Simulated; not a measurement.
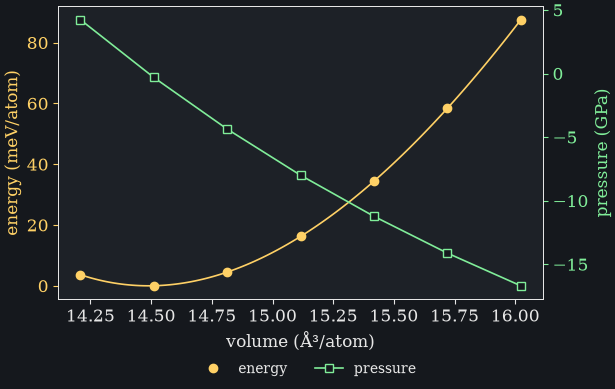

Plotted: energy and pressure against volume for TiRh, space group Pm-3m (No. 221).

Cell as given: a = 3.115 Å, b = 3.115 Å, c = 3.115 Å, α = 90.00°, β = 90.00°, γ = 90.00°; 2 atoms.

Calculation: all-electron LAPW DFT, no spin polarisation; energies at scaled volumes of the given cell, shape and fractions fixed, counted from the fit's minimum, third-order Birch-Murnaghan fit. Level: PBEsol.

k mesh 9×9×9; occupations Fermi–Dirac; smearing width 0.05 eV; potentials all electron LAPW, scalar relativistic; program settings basis error eV/atom 0.0005.

The numbers behind the figure:

| volume (Å³/atom) | energy (meV/atom) | pressure (GPa) |
| --- | --- | --- |
| 14.21 | 3.64 | 4.23 |
| 14.51 | 0.02 | −0.31 |
| 14.81 | 4.52 | −4.37 |
| 15.12 | 16.25 | −8.00 |
| 15.42 | 34.45 | −11.23 |
| 15.72 | 58.42 | −14.12 |
| 16.02 | 87.53 | −16.69 |

The PBEsol equation of state behind this (2 atoms in its input) needed 87 s on one thread of Arm Neoverse V1. The host was shared, and the program was a development build.
